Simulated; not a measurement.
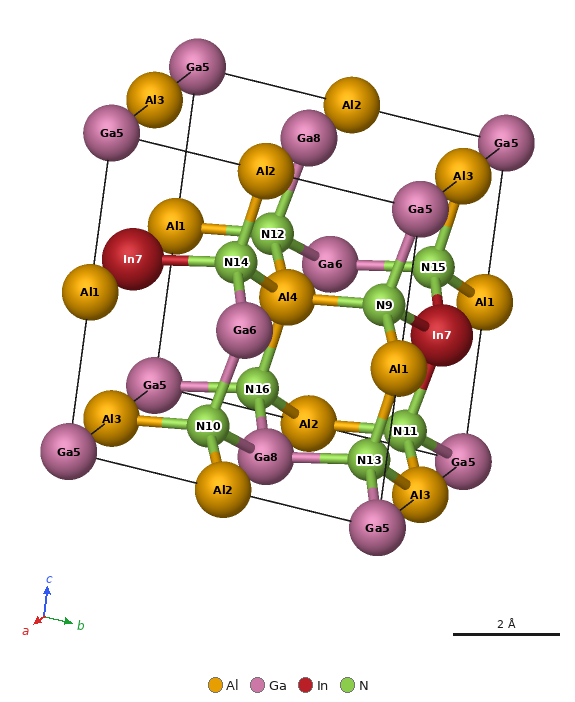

*The input geometry (ball-and-stick view of the cell of the calculation, seen slightly off an axis; atoms are numbered from 1 in the order of the input).*

Near neighbours in the crystal (not all of them lie inside the picture): Al has 4 N at 1.90 Å; Ga has 4 N at 1.99 Å; In has 4 N at 1.99 Å; N has 2 Al at 1.90 Å, 1 Ga at 1.99 Å and 1 In at 1.99 Å; N has 2 Al at 1.90 Å and 2 Ga at 1.99 Å.

## Al4InGa3N8: geometry relaxation (part 1 of 2)

Al4InGa3N8 (I-4m2, 16 atoms in the cell), computed with DFT r2SCAN, scalar-relativistic, plane waves, PAW, no spin polarisation.

The structure derives from a Materials Project entry. It belongs to a series of runs on one base structure; here: 1 of 4 Ga sites taken by In, cell and atoms relaxed. Figures and captions count atoms from 1; the log counts them from 0 in places.

## Output
```
Engine: dft, x86_64-unknown-linux-gnu
Pseudopotentials: kind: paw
Pseudopotential: Al, paw, valence charge 3, recommended cutoff 500 eV (meta_gga), Al.paw
Pseudopotential: Ga, paw, valence charge 13, recommended cutoff 500 eV (meta_gga), Ga.paw
Pseudopotential: In, paw, valence charge 13, recommended cutoff 500 eV (meta_gga), In.paw
Pseudopotential: N, paw, valence charge 5, recommended cutoff 500 eV (meta_gga), N.paw
Functional definition: r2SCAN
  parameter k0 = 0.174
  parameter k1 = 0.065
  parameter a1 = 4.9479
  exchange = r2scan_x(k0 = k0, k1 = k1, a1 = a1)
  correlation = r2scan_c
Crystal: 16 atoms, lattice volume = 181.522 Å³
Basis set: ecut = 500 eV, 4645 PW (Γ), exchange–correlation on 192×192×192 points (64 copies of the dense FFT grid, shifted against one another)
Bands: 68, of which v1, the nominal top of the filled ones, is band 52 counted from 1 (51 counted from 0)
Symmetry: 8 space group operations
Space group: I-4m2 (ITA 119), of the structure as read, at distance tolerance 5.7e-5 Å
k-points: 30 of 216 (time reversal used)
Non-local potential: Al, projectors of the file, l = 0: 2, l = 1: 2, l = 2: 1
Non-local potential: Ga, projectors of the file, l = 0: 2, l = 1: 2, l = 2: 3, l = 3: 1
Non-local potential: In, projectors of the file, l = 0: 2, l = 1: 2, l = 2: 2, l = 3: 2
Non-local potential: N, projectors of the file, l = 0: 2, l = 1: 2, l = 2: 1
PAW form: soft (Blöchl's): semilocal exchange-correlation on the pseudo side does not see the compensation charge
PAW frozen core: Al, regenerated for the run's functional (the file was generated under x = pbe(κ = 0.804, μ = 0.2195149727645171), c = pbe(β = 0.06672455060314922))
PAW frozen core: Ga, regenerated for the run's functional (the file was generated under x = pbe(κ = 0.804, μ = 0.2195149727645171), c = pbe(β = 0.06672455060314922))
PAW frozen core: In, regenerated for the run's functional (the file was generated under x = pbe(κ = 0.804, μ = 0.2195149727645171), c = pbe(β = 0.06672455060314922))
PAW frozen core: N, regenerated for the run's functional (the file was generated under x = pbe(κ = 0.804, μ = 0.2195149727645171), c = pbe(β = 0.06672455060314922))
PAW one-centre angular grid: Al, 302 points (default); XC on 160 Gauss nodes
PAW one-centre angular grid: Ga, 590 points (default); XC on 160 Gauss nodes
PAW one-centre angular grid: In, 590 points (default); XC on 289 of its mesh's 2783 points in the sphere
PAW one-centre angular grid: N, 302 points (default); XC on 160 Gauss nodes
Initial density: superposition of atomic densities (neutral atoms: chi_scale 0, normalization atom), corrected by the library's trained network
Initial wavefunctions: pseudopotential atomic-orbital guess
Functional: x = r2scan, c = r2scan; τ floored in thin density (d = 2e-4 eV/Å³)
SCF iter   1: F=—  HF=-22238.053676 eV  |F-HF|=—  |Δ(HF+E_count)|=         —  Δρ=9.41e-3  dr2=9.94e-2  dr2_τ=9.74e-1  ethr=1.77e-3  ⟨swp⟩=6.8  Hψ=8693  notcnv=0  defer=90
preconditioner: auto → Resta (q_TF=auto, 2.486 Å⁻¹)  ε∞=3.9  [insulator: Δε(μ)=2.678 eV  Ē_g=16.413 eV  σ=0.020 eV  W_gap=1.00  n_scr=58 (ndim 8)  ℏωp=28.1 eV  f_vac=0.000  D(μ)=0.00/eV (n_scr^D=0)  ε∞_Penn≈3.9]
SCF iter   2: F=—  HF=-22238.455216 eV  |F-HF|=—  |Δ(HF+E_count)|=   4.02e-1  Δρ=5.24e-3  dr2=3.75e-2  dr2_τ=8.36e-4  ethr=9.56e-5  ⟨swp⟩=3.0  Hψ=4360  notcnv=0  defer=265
SCF iter   3: F=—  HF=-22238.451079 eV  |F-HF|=—  |Δ(HF+E_count)|=   4.14e-3  Δρ=2.72e-3  dr2=6.26e-3  dr2_τ=5.53e-4  ethr=3.60e-5  ⟨swp⟩=2.0  Hψ=3269  notcnv=0  defer=265
SCF iter   4: F=—  HF=-22238.450190 eV  |F-HF|=—  |Δ(HF+E_count)|=   8.90e-4  Δρ=3.76e-4  dr2=1.91e-4  dr2_τ=6.36e-5  ethr=6.02e-6  ⟨swp⟩=2.0  Hψ=3344  notcnv=0  defer=265
SCF iter   5: F=—  HF=-22238.450235 eV  |F-HF|=—  |Δ(HF+E_count)|=   4.51e-5  Δρ=1.21e-4  dr2=1.97e-5  dr2_τ=1.43e-6  ethr=1.84e-7  ⟨swp⟩=2.2  Hψ=3343  notcnv=0  defer=265
SCF iter   6: F=—  HF=-22238.450149 eV  |F-HF|=—  |Δ(HF+E_count)|=   8.53e-5  Δρ=3.21e-5  dr2=1.63e-6  dr2_τ=2.42e-7  ethr=1.89e-8  ⟨swp⟩=2.1  Hψ=3187  notcnv=0  defer=265
SCF iter   7: F=—  HF=-22238.450149 eV  |F-HF|=—  |Δ(HF+E_count)|=   1.11e-7  Δρ=1.19e-5  dr2=2.30e-7  dr2_τ=3.69e-8  ethr=1.57e-9  ⟨swp⟩=2.0  Hψ=3286  notcnv=0  defer=265
SCF iter   8: F=-22238.450149 eV  HF=-22238.450149 eV  |F-HF|=4.62e-9  |Δ(HF+E_count)|=   1.64e-8  Δρ=3.12e-6  dr2=1.65e-8  dr2_τ=9.94e-10  ethr=9.62e-11  ⟨swp⟩=18.6  Hψ=14684  notcnv=0
SCF 1 converged in 8 iterations: F = -22238.450149 eV  dr2 = 1.65e-8
  greatest PAW one-centre occupation: 0.995 electrons in one spin orbital (limit 2), on the Ga atom at site 7 (counted from 0), in its partial waves of l = 2
relax step   1: F+E_penalty+E_count = -22238.45014931 eV  Δ(F+E_penalty+E_count) = +0.000e0 eV  max|allowed force component| = 2.584e0 eV/Å  Δτ_max = 0.0000 Å  P = +1.865 GPa  Ω = 181.522 Å³  (8 SCF iters, dr2 threshold 1.00e-7 eV, accepted)
Crystal: 16 atoms, lattice volume = 182.699 Å³
Initial density: handed on by an earlier stage of this run
Initial wavefunctions: those handed on with the density
iter 1 solved again at ethr=9.11e-5 eV; its pass at ethr=3.10e-3 eV (dr2=9.48e-2 eV) is discarded
SCF iter   1: F=—  HF=-22238.978494 eV  |F-HF|=—  |Δ(HF+E_count)|=         —  Δρ=5.99e-3  dr2=9.63e-2  dr2_τ=6.19e-1  ethr=9.11e-5  ⟨swp⟩=4.7  Hψ=9542  notcnv=0
preconditioner: auto → Resta (q_TF=auto, 2.484 Å⁻¹)  ε∞=4.0  [insulator: Δε(μ)=2.623 eV  Ē_g=16.224 eV  σ=0.020 eV  W_gap=1.00  n_scr=58 (ndim 8)  ℏωp=28.0 eV  f_vac=0.000  D(μ)=0.00/eV (n_scr^D=0)  ε∞_Penn≈4.0]
SCF iter   2: F=—  HF=-22239.003089 eV  |F-HF|=—  |Δ(HF+E_count)|=   2.46e-2  Δρ=3.13e-3  dr2=2.21e-2  dr2_τ=2.34e-4  ethr=9.11e-5  ⟨swp⟩=3.1  Hψ=3544  notcnv=0  defer=10
SCF iter   3: F=—  HF=-22238.997451 eV  |F-HF|=—  |Δ(HF+E_count)|=   5.64e-3  Δρ=6.93e-4  dr2=6.86e-4  dr2_τ=7.06e-5  ethr=2.13e-5  ⟨swp⟩=3.1  Hψ=3312  notcnv=0  defer=10
SCF iter   4: F=—  HF=-22238.997289 eV  |F-HF|=—  |Δ(HF+E_count)|=   1.62e-4  Δρ=2.88e-4  dr2=1.06e-4  dr2_τ=8.97e-6  ethr=6.60e-7  ⟨swp⟩=2.0  Hψ=3558  notcnv=0  defer=10
SCF iter   5: F=—  HF=-22238.997306 eV  |F-HF|=—  |Δ(HF+E_count)|=   1.73e-5  Δρ=9.82e-5  dr2=1.69e-5  dr2_τ=6.30e-7  ethr=1.02e-7  ⟨swp⟩=2.3  Hψ=3632  notcnv=0  defer=10
SCF iter   6: F=—  HF=-22238.997307 eV  |F-HF|=—  |Δ(HF+E_count)|=   3.10e-7  Δρ=3.73e-5  dr2=3.11e-6  dr2_τ=4.86e-7  ethr=1.62e-8  ⟨swp⟩=2.0  Hψ=3565  notcnv=0  defer=10
SCF iter   7: F=-22238.997306 eV  HF=-22238.997306 eV  |F-HF|=2.67e-8  |Δ(HF+E_count)|=   7.10e-7  Δρ=1.50e-5  dr2=3.46e-7  dr2_τ=2.21e-8  ethr=1.54e-9  ⟨swp⟩=13.5  Hψ=18062  notcnv=0
SCF 2 converged in 7 iterations: F = -22238.997306 eV  dr2 = 3.46e-7
relax step   2: F+E_penalty+E_count = -22238.99730588 eV  Δ(F+E_penalty+E_count) = -5.472e-1 eV  max|allowed force component| = 3.874e-1 eV/Å  Δτ_max = 0.0814 Å  P = -0.772 GPa  Ω = 182.699 Å³  energy of the carried Pulay correction = -4.609e-4 eV  (7 SCF iters, dr2 threshold 1.60e-6 eV, accepted)
Crystal: 16 atoms, lattice volume = 181.949 Å³
iter 1 solved again at ethr=1.16e-5 eV; its pass at ethr=3.10e-3 eV (dr2=1.20e-2 eV) is discarded
SCF iter   1: F=—  HF=-22239.030882 eV  |F-HF|=—  |Δ(HF+E_count)|=         —  Δρ=2.61e-3  dr2=1.31e-2  dr2_τ=3.36e-2  ethr=1.16e-5  ⟨swp⟩=5.5  Hψ=8019  notcnv=0  defer=1
preconditioner: auto → Resta (q_TF=auto, 2.485 Å⁻¹)  ε∞=4.0  [insulator: Δε(μ)=2.732 eV  Ē_g=16.279 eV  σ=0.020 eV  W_gap=1.00  n_scr=58 (ndim 8)  ℏωp=28.1 eV  f_vac=0.000  D(μ)=0.00/eV (n_scr^D=0)  ε∞_Penn≈4.0]
SCF iter   2: F=—  HF=-22239.034510 eV  |F-HF|=—  |Δ(HF+E_count)|=   3.63e-3  Δρ=1.23e-3  dr2=2.35e-3  dr2_τ=7.20e-5  ethr=1.16e-5  ⟨swp⟩=3.1  Hψ=3420  notcnv=0
SCF iter   3: F=—  HF=-22239.034181 eV  |F-HF|=—  |Δ(HF+E_count)|=   3.29e-4  Δρ=3.01e-4  dr2=1.82e-4  dr2_τ=1.11e-5  ethr=2.26e-6  ⟨swp⟩=2.0  Hψ=3806  notcnv=0
SCF iter   4: F=—  HF=-22239.034079 eV  |F-HF|=—  |Δ(HF+E_count)|=   1.01e-4  Δρ=1.21e-4  dr2=3.39e-5  dr2_τ=1.12e-6  ethr=1.75e-7  ⟨swp⟩=2.0  Hψ=3539  notcnv=0
SCF iter   5: F=—  HF=-22239.034073 eV  |F-HF|=—  |Δ(HF+E_count)|=   6.13e-6  Δρ=4.65e-5  dr2=6.09e-6  dr2_τ=2.48e-7  ethr=3.26e-8  ⟨swp⟩=2.0  Hψ=3466  notcnv=0
SCF iter   6: F=-22239.034073 eV  HF=-22239.034073 eV  |F-HF|=8.42e-8  |Δ(HF+E_count)|=   2.51e-7  Δρ=1.15e-5  dr2=1.99e-7  dr2_τ=1.30e-8  ethr=1.54e-9  ⟨swp⟩=14.6  Hψ=18961  notcnv=0
SCF 3 converged in 6 iterations: F = -22239.034073 eV  dr2 = 1.99e-7
relax step   3: F+E_penalty+E_count = -22239.03407314 eV  Δ(F+E_penalty+E_count) = -3.677e-2 eV  max|allowed force component| = 7.504e-2 eV/Å  Δτ_max = 0.0145 Å  P = -0.013 GPa  Ω = 181.949 Å³  energy of the carried Pulay correction = -1.677e-4 eV  (6 SCF iters, dr2 threshold 1.60e-6 eV, accepted)
iter 1 solved again at ethr=2.98e-7 eV; its pass at ethr=3.10e-3 eV (dr2=3.10e-4 eV) is discarded
SCF iter   1: F=—  HF=-22239.035214 eV  |F-HF|=—  |Δ(HF+E_count)|=         —  Δρ=3.91e-4  dr2=3.41e-4  dr2_τ=6.42e-4  ethr=2.98e-7  ⟨swp⟩=2.9  Hψ=6755  notcnv=0
preconditioner: auto → Resta (q_TF=auto, 2.485 Å⁻¹)  ε∞=4.0  [insulator: Δε(μ)=2.738 eV  Ē_g=16.271 eV  σ=0.020 eV  W_gap=1.00  n_scr=58 (ndim 8)  ℏωp=28.1 eV  f_vac=0.000  D(μ)=0.00/eV (n_scr^D=0)  ε∞_Penn≈4.0]
SCF iter   2: F=—  HF=-22239.035226 eV  |F-HF|=—  |Δ(HF+E_count)|=   1.18e-5  Δρ=1.86e-4  dr2=6.78e-5  dr2_τ=2.55e-6  ethr=2.98e-7  ⟨swp⟩=2.0  Hψ=2683  notcnv=0
SCF iter   3: F=—  HF=-22239.035215 eV  |F-HF|=—  |Δ(HF+E_count)|=   1.12e-5  Δρ=6.78e-5  dr2=8.96e-6  dr2_τ=1.12e-6  ethr=6.52e-8  ⟨swp⟩=2.0  Hψ=3268  notcnv=0
SCF iter   4: F=—  HF=-22239.035214 eV  |F-HF|=—  |Δ(HF+E_count)|=   8.45e-7  Δρ=2.06e-5  dr2=1.03e-6  dr2_τ=2.37e-8  ethr=8.62e-9  ⟨swp⟩=2.0  Hψ=3447  notcnv=0
SCF iter   5: F=-22239.035214 eV  HF=-22239.035214 eV  |F-HF|=1.15e-7  |Δ(HF+E_count)|=   9.93e-9  Δρ=7.88e-6  dr2=1.58e-7  dr2_τ=9.67e-9  ethr=3.38e-10  ⟨swp⟩=13.4  Hψ=17927  notcnv=0
SCF 4 converged in 5 iterations: F = -22239.035214 eV  dr2 = 1.58e-7
relax step   4: F+E_penalty+E_count = -22239.03521401 eV  Δ(F+E_penalty+E_count) = -1.141e-3 eV  max|allowed force component| = 3.317e-2 eV/Å  Δτ_max = 0.0025 Å  P = +0.005 GPa  Ω = 181.949 Å³  energy of the carried Pulay correction = -1.675e-4 eV  (5 SCF iters, dr2 threshold 3.52e-7 eV, accepted)
Crystal: 16 atoms, lattice volume = 181.913 Å³
iter 1 solved again at ethr=5.34e-8 eV; its pass at ethr=3.10e-3 eV (dr2=5.55e-5 eV) is discarded
SCF iter   1: F=—  HF=-22239.035368 eV  |F-HF|=—  |Δ(HF+E_count)|=         —  Δρ=1.72e-4  dr2=6.14e-5  dr2_τ=3.25e-4  ethr=5.34e-8  ⟨swp⟩=2.7  Hψ=7673  notcnv=0
preconditioner: auto → Resta (q_TF=auto, 2.486 Å⁻¹)  ε∞=4.0  [insulator: Δε(μ)=2.738 eV  Ē_g=16.273 eV  σ=0.020 eV  W_gap=1.00  n_scr=58 (ndim 8)  ℏωp=28.1 eV  f_vac=0.000  D(μ)=0.00/eV (n_scr^D=0)  ε∞_Penn≈4.0]
SCF iter   2: F=—  HF=-22239.035364 eV  |F-HF|=—  |Δ(HF+E_count)|=   3.86e-6  Δρ=1.02e-4  dr2=2.04e-5  dr2_τ=3.83e-7  ethr=5.34e-8  ⟨swp⟩=2.0  Hψ=2727  notcnv=0
SCF iter   3: F=—  HF=-22239.035360 eV  |F-HF|=—  |Δ(HF+E_count)|=   3.67e-6  Δρ=3.29e-5  dr2=1.61e-6  dr2_τ=2.71e-7  ethr=1.96e-8  ⟨swp⟩=2.0  Hψ=3379  notcnv=0
SCF iter   4: F=—  HF=-22239.035360 eV  |F-HF|=—  |Δ(HF+E_count)|=   2.68e-7  Δρ=1.29e-5  dr2=1.58e-7  dr2_τ=1.23e-8  ethr=1.55e-9  ⟨swp⟩=2.0  Hψ=3538  notcnv=0
SCF iter   5: F=-22239.035360 eV  HF=-22239.035360 eV  |F-HF|=6.07e-9  |Δ(HF+E_count)|=   1.28e-7  Δρ=4.22e-6  dr2=2.12e-8  dr2_τ=1.40e-9  ethr=6.61e-11  ⟨swp⟩=12.0  Hψ=13733  notcnv=0
SCF 5 converged in 5 iterations: F = -22239.035360 eV  dr2 = 2.12e-8
relax step   5: F+E_penalty+E_count = -22239.03536021 eV  Δ(F+E_penalty+E_count) = -1.462e-4 eV  max|allowed force component| = 9.418e-3 eV/Å  Δτ_max = 0.0015 Å  P = +0.045 GPa  Ω = 181.913 Å³  energy of the carried Pulay correction = -1.534e-4 eV  (5 SCF iters, dr2 threshold 6.88e-8 eV, accepted)
Initial wavefunctions: pseudopotential atomic-orbital guess (no wavefunctions were taken with the density)
iter 1 solved again at ethr=3.62e-8 eV; its pass at ethr=3.10e-3 eV (dr2=3.77e-5 eV) is discarded
SCF iter   1: F=—  HF=-22239.035585 eV  |F-HF|=—  |Δ(HF+E_count)|=         —  Δρ=4.19e-5  dr2=8.50e-8  dr2_τ=2.07e-8  ethr=3.62e-8  ⟨swp⟩=5.4  Hψ=15445  notcnv=0
preconditioner: auto → Resta (q_TF=auto, 2.486 Å⁻¹)  ε∞=4.0  [insulator: Δε(μ)=2.737 eV  Ē_g=16.273 eV  σ=0.020 eV  W_gap=1.00  n_scr=58 (ndim 8)  ℏωp=28.1 eV  f_vac=0.000  D(μ)=0.00/eV (n_scr^D=0)  ε∞_Penn≈4.0]
SCF iter   2: F=—  HF=-22239.035501 eV  |F-HF|=—  |Δ(HF+E_count)|=   8.38e-5  Δρ=2.12e-5  dr2=2.46e-8  dr2_τ=2.49e-7  ethr=8.17e-11  ⟨swp⟩=2.1  Hψ=3603  notcnv=0
SCF iter   3: F=—  HF=-22239.035505 eV  |F-HF|=—  |Δ(HF+E_count)|=   4.20e-6  Δρ=1.50e-6  dr2=1.44e-9  dr2_τ=6.89e-10  ethr=1.38e-12  ⟨swp⟩=8.0  Hψ=12929  notcnv=0
SCF iter   4: F=-22239.035505 eV  HF=-22239.035505 eV  |F-HF|=2.58e-9  |Δ(HF+E_count)|=   8.37e-9  Δρ=7.00e-7  dr2=2.52e-10  dr2_τ=1.99e-10  ethr=1.38e-12  ⟨swp⟩=6.0  Hψ=9739  notcnv=0
SCF 6 converged in 4 iterations: F = -22239.035505 eV  dr2 = 2.52e-10
relax step   6: F+E_penalty+E_count = -22239.03550494 eV  Δ(F+E_penalty+E_count) = -1.447e-4 eV  max|allowed force component| = 9.418e-3 eV/Å  Δτ_max = 0.0000 Å  P = +0.045 GPa  Ω = 181.913 Å³  stress off target by 5.58e-2 GPa  SCF on the basis re-selected at this cell (its energy is not comparable with the rows above)  (4 SCF iters)
```

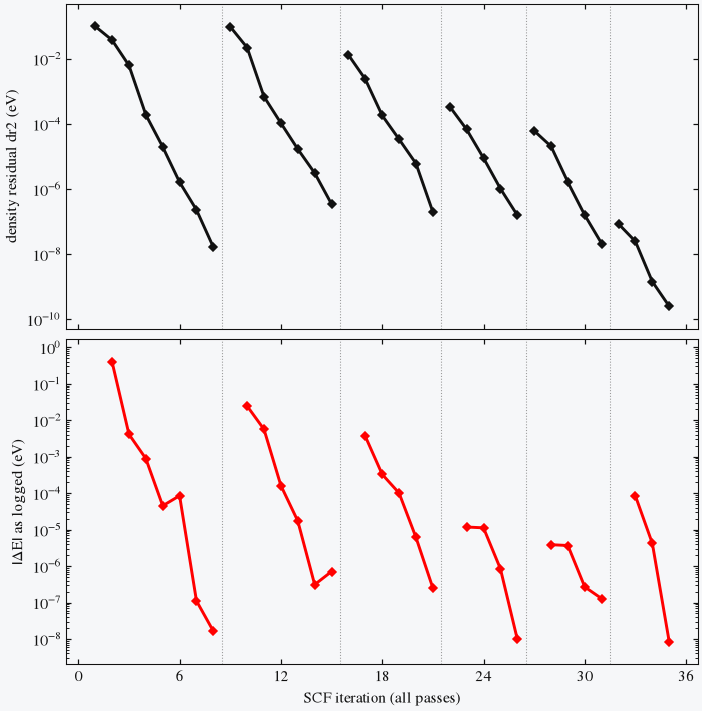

*Convergence of the self-consistent field: density residual dr2 and size of the energy change against the SCF iteration. The dotted lines part the SCF passes of the relaxation: geometry steps, rejected trials and re-solves on a re-selected basis.*

The 6 passes take 4 to 8 iterations each, 35 in all.

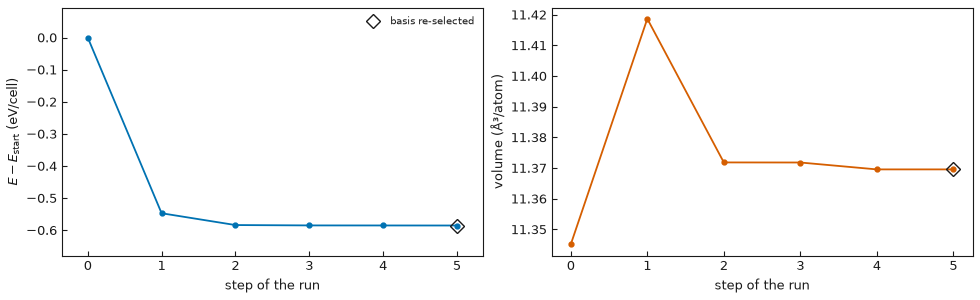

*Progress of the relaxation, step by step (the first geometry is step 0 here and step 1 in the log).*

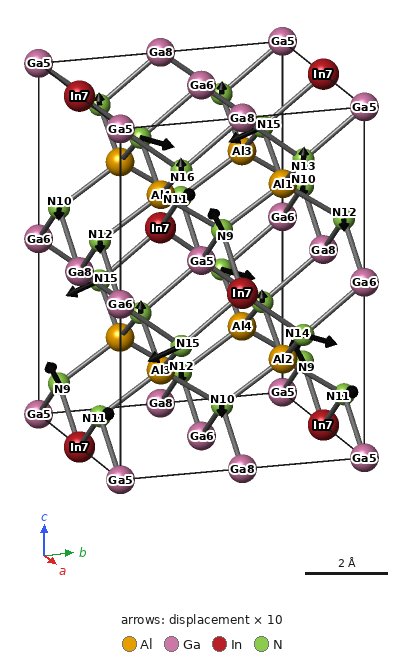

*The starting structure with the displacements as black arrows, magnified 10 times (ball-and-stick view of the cell 2 times as large as that of the calculation, set on its symmetry axes, seen slightly off an axis).*

Over 4 geometry steps the energy falls by 0.585 eV per cell of the calculation. The largest force component goes from 2.6 to 0.0094 eV/Å. The pressure goes from 1.86 to 0.04 GPa. The largest moves relative to the cell, 0.095 Å, are those of N9, N11, N14 and N15. Largest moves by element: N 0.095 Å, Ga 0.010 Å, Al 0.009 Å. In stays in place. The volume changes by +0.2 %, with a = b 6.354 → 6.364 Å (+0.2 %), c 8.993 → 8.982 Å (−0.1 %). Among the contacts that change: In7–N11 1.995 → 2.087 Å, Ga5–N11 1.995 → 1.940 Å, Al1–N12 1.899 → 1.925 Å, Al1–N15 1.899 → 1.880 Å. Among the angles that change: N11–Al2–N14 107.5° → 102.3°, N9–Ga5–N11 105.6° → 101.5°, Al2–N11–In7 109.4° → 106.4°. The space group stays I-4m2 (No. 119). A last SCF at the same geometry on a re-selected plane-wave basis shifts the energy by −0.1 meV per cell of the calculation. (Atoms are counted from 1 in the order of the input.)

```
basis re-selected at this cell: Δ(F+E_penalty+E_count) = -1.447e-4 eV, ΔP = -0.000 GPa vs the last step (what re-selecting the basis moved, of the pressure what is left beyond the Pulay correction that the steps carried, after the strain that the cell walked since its last selection, with what the two solves' SCF thresholds leave and, on support functions, any second-order correction that the steps lacked; it is no measure of the basis error at this ecutwfc). This SCF's stress stands 5.58e-2 GPa from its target on what of the cell is left free (relax.cell.stress_tol is 1.50e-1 GPa) and its largest allowed force component is 9.42e-3 eV/Å (relax.f_tol is 1.50e-2 eV/Å): within both
SCF converged after 4 iterations
Free energy (F): -22239.035505 eV
Harris-Foulkes:  -22239.035505 eV  (|F-HF|=2.58e-9)
Internal energy: -22239.035505 eV  (E = F + TS)
E sigma→0 (E₀):  -22239.035505 eV
Fermi energy:    9.724568 eV
--- Per-component energies (eV) ---
  E_band       = -35.911191
  E_kinetic    = 1756.158709
  E_local      = -9033.392807  (includes V_loc(G=0)·N_el)
  E_nonlocal   = 2061.539710
  E_hartree    = 4001.879437
  E_xc         = -1019.687087
  E_vxc        = -1096.487343  (∫ρ·V_xc dr)
  E_paw        = -13138.258941  (= ΣΔE_a)
  E_vpaw       = -1788.660066  (= ΣTr[D̂ρ^β])
  E_aug_tail   = 0.000024  (compensation charges beyond the density's cutoff)
  E_vtau       = 61.171756  (kinetic-family band-sum trace: ∫τ·v_τ [+ j·A + Jᵃ·Aᵃ] dr)
  E_ewald      = -6865.803938
  E_core_change = -1.470613  (= ΣΔE_core)
  E_smearing   = -0.000000  (= −TS)
  E_closure    = -0.000000  (closes the sum)
  Σ components = -22239.035505   (vs F -22239.035505, Δ=0.00e0)
```

Run time: the r2SCAN cell relaxation behind this (16 atoms in its input) took 2.9 min of wall time on 2 threads of Intel Xeon 6975P-C (Granite Rapids), with a peak memory of 1.1 GiB. The command was `dft run input.yaml --threads 2 --pin off --max-ram 5120MiB --backend cpu --events-out ev --progress --plain --runs-dir out`. The host was shared, and the program was a development build.
